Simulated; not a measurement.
## PtSe2: single-point calculation (part 1 of 2)

PtSe2 (slab, 12 atoms in the cell), computed with DFT PBE+D3(BJ), scalar-relativistic, plane waves, PAW, no spin polarisation.

The structure derives from an entry of the Crystallography Open Database. It belongs to a series of runs on one base structure; here: the slab at its places in the relaxed adsorbed structure. Figures and captions count atoms from 1; the log counts them from 0 in places.

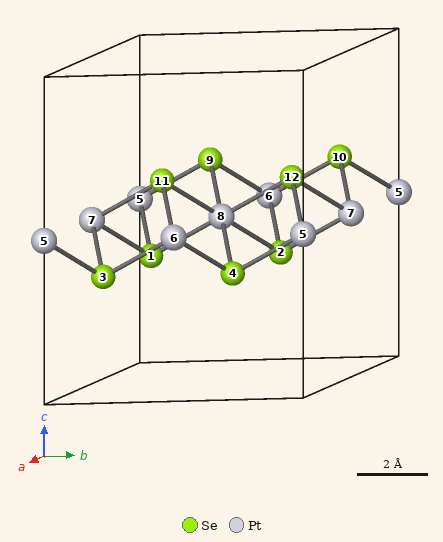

Fig. 1: The input geometry (ball-and-stick view of the cell of the calculation, with the vacuum cut short, seen slightly off an axis; atoms are numbered from 1 in the order of the input). Near neighbours in the crystal (not all of them lie inside the picture): Se has 3 Pt at 2.52 to 2.53 Å; Pt has 6 Se at 2.52 to 2.53 Å.

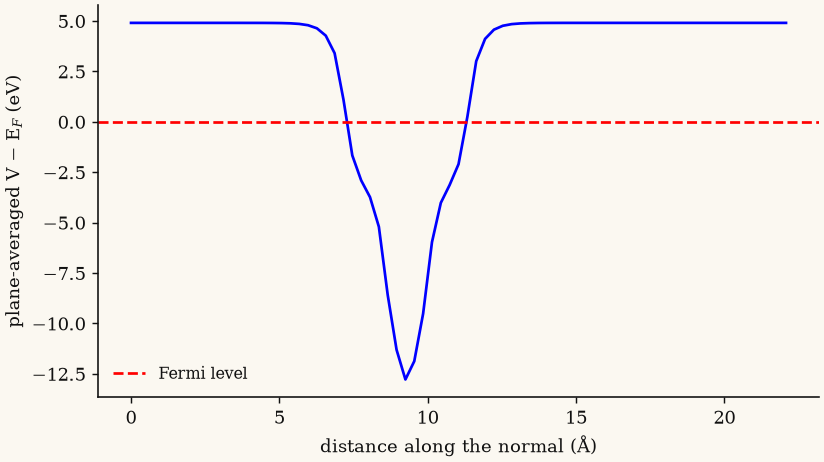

Fig. 2: Plane average of the electrostatic potential energy of an electron across the cell, from the Fermi level. The vacuum level lies 4.91 eV above the Fermi level.

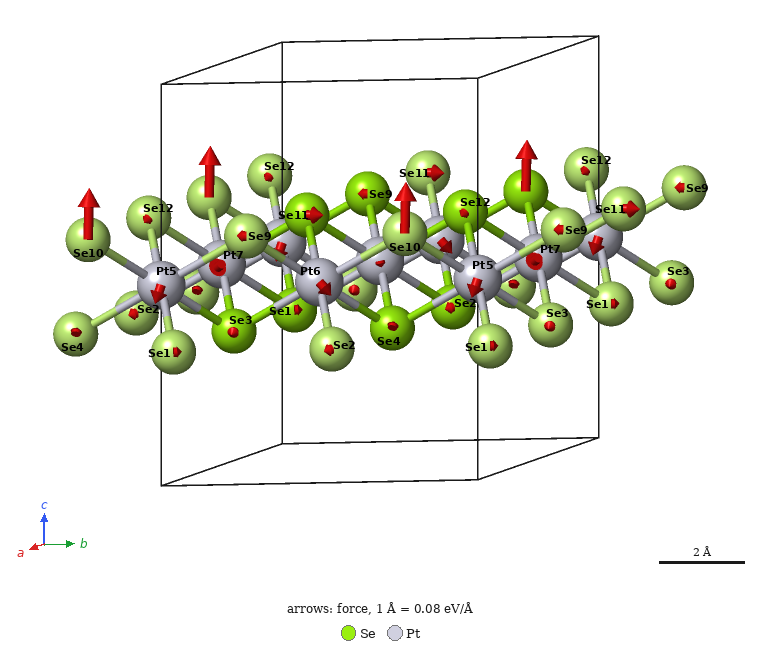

Fig. 3: Forces on the atoms as red arrows (ball-and-stick view of the cell of the calculation, with the vacuum cut short, seen slightly off an axis; neighbours outside the cell are drawn fainter; atoms are numbered from 1 in the order of the input). The largest act on Se10 (0.10 eV/Å); Pt5, Pt7 (0.04 eV/Å); Se11 (0.03 eV/Å); Pt6 (0.03 eV/Å). The geometry is not a stationary point of this energy.

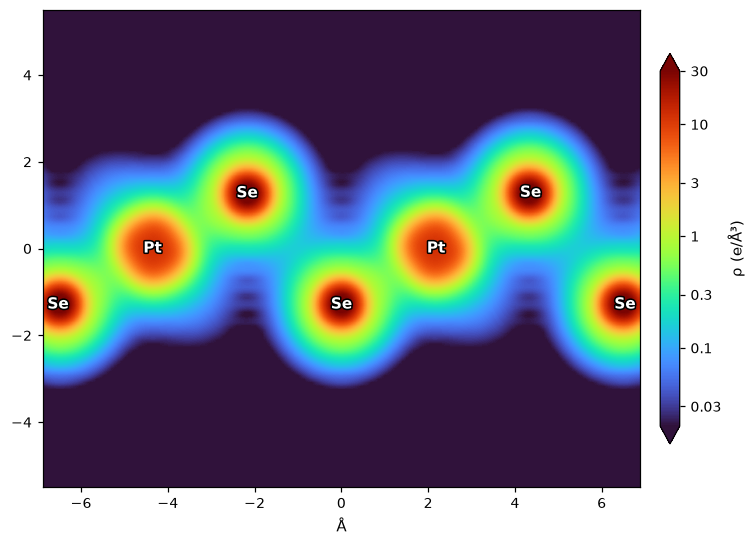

Fig. 4: Valence charge density (pseudo) on the (110) plane of the calculation cell, a cut from vacuum to vacuum. Atoms in the plane: Se and Pt. Pt–Se (2.53 Å): ρ is about 0.56 e/Å³ halfway. The density dies away to nearly zero in the vacuum. The fields are those of the smooth PAW valence density.

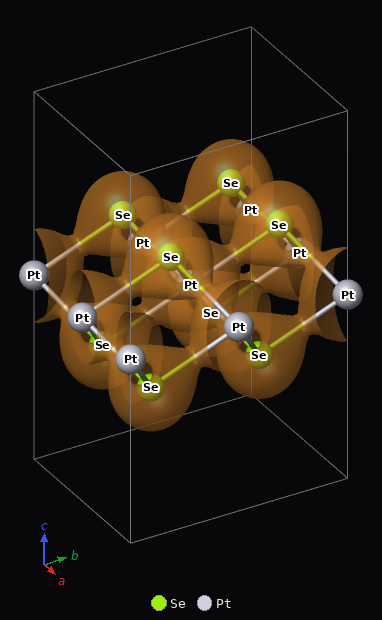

Fig. 5: Isosurface of the valence pseudo-density at 0.5 e/Å³ (orange), seen slightly off an axis. Sticks mark near contacts. At this value the density is joined into sheets; it holds about 85 % of the electrons treated as valence (semicore included). On the grid the lowest density along these lines, outside the cores, is 0.57 e/Å³ (Pt–Se, 2.52 Å).

The input that produced these results follows, with the program's output.

### The input
```yaml
crystal:
  lattice:
    - [7.5434048859, 0.0, 0.0]
    - [-3.7717024429, 6.5327802622, 0.0]
    - [0.0, 0.0, 22.3737116738]
  atoms:
    - { symbol: Se, position: [0.3333333333, 0.1666666667, 0.3575624875] }
    - { symbol: Se, position: [0.3333333333, 0.6666666667, 0.3575624875] }
    - { symbol: Se, position: [0.8333333333, 0.1666666667, 0.3575624875] }
    - { symbol: Se, position: [0.8333333333, 0.6666666667, 0.3575624875] }
    - { symbol: Pt, position: [-2.72158e-05, 0.0001701374, 0.4151837297] }
    - { symbol: Pt, position: [-0.0001542385, 0.4997297011, 0.4151128548] }
    - { symbol: Pt, position: [0.5003745314, 0.0001826299, 0.4150333619] }
    - { symbol: Pt, position: [0.4999989191, 0.4999777599, 0.4152025045] }
    - { symbol: Se, position: [0.1667110229, 0.3336980736, 0.4727261221] }
    - { symbol: Se, position: [0.1670448122, 0.8334039594, 0.4721403394] }
    - { symbol: Se, position: [0.6663378953, 0.3326633479, 0.4726892028] }
    - { symbol: Se, position: [0.6666108198, 0.8334616146, 0.4727490292] }
basis:
  ecutwfc: 420
kpoints:
  mp_grid: { grid: [3, 3, 1] }
hamiltonian:
  xc: pbe
  dispersion: d3bj
scf:
  occupations: { method: gaussian, width: 0.1 }
output:
  forces: true
  eigenvalues: true
  write_density: true
  volumetric_format: npy
efield:
  axis: 3
  dipole_correction: true
  ramp_width: 0.04
```

Launched with:
```bash
dft run input.yaml --threads 4 --pin off --max-ram 12288MiB --backend cpu --events-out ev --progress --plain --runs-dir out
```

### What the program printed
```
Engine: dft, x86_64-unknown-linux-gnu
Pseudopotentials: kind: paw
Pseudopotential: Se, paw, valence charge 16, recommended cutoff 420 eV (normal), Se.paw
Pseudopotential: Pt, paw, valence charge 18, recommended cutoff 420 eV (normal), Pt.paw
Functional definition: PBE
  parameter kappa = 0.804
  parameter beta = 0.06672455060314922
  exchange = pbe_x(kappa = kappa, mu = beta*pi^2/3)
  correlation = pbe_c(beta = beta)
Crystal: 12 atoms, lattice volume = 1102.563 Å³
Basis set: ecut = 420 eV, 21627 PW (Γ), exchange–correlation on 108×108×300 points (8 copies of the dense FFT grid, shifted against one another)
Bands: 120, of which v1, the nominal top of the filled ones, is band 100 counted from 1 (99 counted from 0)
Symmetry: 1 space group operations
Space group: P1 (ITA 1), of the structure as read, at distance tolerance 1.0e-4 Å
k-points: 5 of 9 (time reversal used)
Non-local potential: Se, projectors of the file, l = 0: 2, l = 1: 2, l = 2: 3, l = 3: 1
Non-local potential: Pt, projectors of the file, l = 0: 3, l = 1: 2, l = 2: 2, l = 3: 1
PAW form: soft (Blöchl's): semilocal exchange-correlation on the pseudo side does not see the compensation charge
PAW one-centre angular grid: Se, 590 points (default); XC on 64 Gauss nodes
PAW one-centre angular grid: Pt, 590 points (default); XC on 64 Gauss nodes
Initial density: superposition of atomic densities (neutral atoms: chi_scale 0, normalization atom), corrected by the library's trained network
Initial wavefunctions: pseudopotential atomic-orbital guess
Functional: x = pbe(κ = 0.804, μ = 0.2195149727645171), c = pbe(β = 0.06672455060314922)
SCF iter   1: F=—  HF=-93852.909114 eV  |F-HF|=—  |Δ(HF+E_count)|=         —  Δρ=1.52e-3  dr2=2.57e-2  ethr=1.77e-3  p=-0.000 e·Å  D=-2.96e-5 V/Å  ΔV_dip=0.00 eV  dr2_dipole=7.88e-8  V_vac-E_F(+/−)=4.88/4.88 eV  ⟨swp⟩=7.4  Hψ=2238  notcnv=0  defer=18
efield: sawtooth ramp at fractional position 0.8952 (placed from the atoms, in the widest stretch of the axis that holds none; the zero of the levels goes with the place), width 0.0400; the density the first Hamiltonian is built on has a dipole p = -0.000 e·Å; the dipole correction subtracts the counter field D = -2.96e-5 V/Å, which shifts the + side's vacuum level by +0.00 eV against the − side's; the planar-averaged density in the ramp window peaks in size at 3.7e-6 e/Å³
preconditioner: auto → Resta (q_TF=auto, 2.053 Å⁻¹)  ε∞=2.3  [insulator: Δε(μ)=1.661 eV  Ē_g=9.148 eV  σ=0.100 eV  W_gap=1.00  n_scr=176 (ndim 8)  ℏωp=10.5 eV  f_vac=0.735  D(μ)=0.00/eV (n_scr^D=0)  ε∞_Penn≈2.3  vacuum switching on, ρ_ref=6.1e-3 e/Å³]
SCF iter   2: F=—  HF=-93852.905491 eV  |F-HF|=—  |Δ(HF+E_count)|=   3.62e-3  Δρ=8.60e-4  dr2=1.23e-2  ethr=1.28e-5  p=-0.000 e·Å  D=-5.25e-5 V/Å  ΔV_dip=0.00 eV  dr2_dipole=8.78e-8  V_vac-E_F(+/−)=4.92/4.92 eV  ⟨swp⟩=3.4  Hψ=1293  notcnv=0  defer=21
SCF iter   3: F=—  HF=-93852.904310 eV  |F-HF|=—  |Δ(HF+E_count)|=   1.18e-3  Δρ=4.51e-4  dr2=1.94e-3  ethr=6.16e-6  p=-0.000 e·Å  D=-2.29e-5 V/Å  ΔV_dip=0.00 eV  dr2_dipole=9.06e-8  V_vac-E_F(+/−)=4.90/4.90 eV  ⟨swp⟩=2.0  Hψ=717  notcnv=0  defer=21
SCF iter   4: F=—  HF=-93852.904587 eV  |F-HF|=—  |Δ(HF+E_count)|=   2.78e-4  Δρ=1.47e-4  dr2=2.24e-4  ethr=9.68e-7  p=-0.000 e·Å  D=-6.89e-5 V/Å  ΔV_dip=0.00 eV  dr2_dipole=6.56e-7  V_vac-E_F(+/−)=4.91/4.90 eV  ⟨swp⟩=2.0  Hψ=758  notcnv=0  defer=21
SCF iter   5: F=—  HF=-93852.904694 eV  |F-HF|=—  |Δ(HF+E_count)|=   1.07e-4  Δρ=4.52e-5  dr2=1.00e-4  ethr=1.12e-7  p=0.001 e·Å  D=1.45e-4 V/Å  ΔV_dip=-0.00 eV  dr2_dipole=1.68e-5  V_vac-E_F(+/−)=4.91/4.91 eV  ⟨swp⟩=2.0  Hψ=760  notcnv=0  defer=21
SCF iter   6: F=—  HF=-93852.904682 eV  |F-HF|=—  |Δ(HF+E_count)|=   1.20e-5  Δρ=1.53e-5  dr2=1.10e-5  ethr=5.02e-8  p=-0.001 e·Å  D=-9.01e-5 V/Å  ΔV_dip=0.00 eV  dr2_dipole=1.92e-6  V_vac-E_F(+/−)=4.91/4.91 eV  ⟨swp⟩=2.0  Hψ=658  notcnv=0  defer=21
SCF iter   7: F=—  HF=-93852.904466 eV  |F-HF|=—  |Δ(HF+E_count)|=   2.16e-4  Δρ=7.96e-6  dr2=1.27e-6  ethr=5.49e-9  p=-0.000 e·Å  D=-3.42e-5 V/Å  ΔV_dip=0.00 eV  dr2_dipole=6.10e-9  V_vac-E_F(+/−)=4.91/4.91 eV  ⟨swp⟩=2.2  Hψ=675  notcnv=0  defer=21
SCF iter   8: F=—  HF=-93852.904466 eV  |F-HF|=—  |Δ(HF+E_count)|=   2.88e-8  Δρ=3.31e-6  dr2=1.99e-7  ethr=6.36e-10  p=-0.000 e·Å  D=-3.26e-5 V/Å  ΔV_dip=0.00 eV  dr2_dipole=5.13e-9  V_vac-E_F(+/−)=4.91/4.91 eV  ⟨swp⟩=2.0  Hψ=750  notcnv=0  defer=21
SCF iter   9: F=-93852.904466 eV  HF=-93852.904466 eV  |F-HF|=8.64e-8  |Δ(HF+E_count)|=   1.82e-7  Δρ=1.13e-6  dr2=2.14e-8  ethr=5.00e-11  p=-0.000 e·Å  D=-3.00e-5 V/Å  ΔV_dip=0.00 eV  dr2_dipole=3.53e-10  V_vac-E_F(+/−)=4.91/4.91 eV  ⟨swp⟩=14.6  Hψ=2669  notcnv=0
SCF 1 converged in 9 iterations: F = -93852.904466 eV  dr2 = 2.14e-8
  greatest PAW one-centre occupation: 1.000 electrons in one spin orbital (limit 2), on the Pt atom at site 6 (counted from 0), in its partial waves of l = 0
SCF converged after 9 iterations
Free energy (F): -93852.904466 eV
Harris-Foulkes:  -93852.904466 eV  (|F-HF|=8.64e-8)
Internal energy: -93852.904466 eV  (E = F + TS)
E sigma→0 (E₀):  -93852.904466 eV
Fermi energy:    -0.959202 eV
Dipole field:    D = -0.000019 V/Å  (p = -0.000117 e·Å, saw-weighted, corrected)
Work function:   Φ+ = 4.9103 eV   Φ− = 4.9099 eV
Levels:          The Fermi level and band energies are counted from a zero that moves with the ramp; work functions are not
```

Time and hardware: the PBE+D3(BJ) single point behind this (12 atoms in its input) took 16 s of wall time on 4 threads of Intel Xeon Platinum 8488C (Sapphire Rapids), with a peak memory of 2.8 GiB. The host was shared with other jobs. The program was a development build.
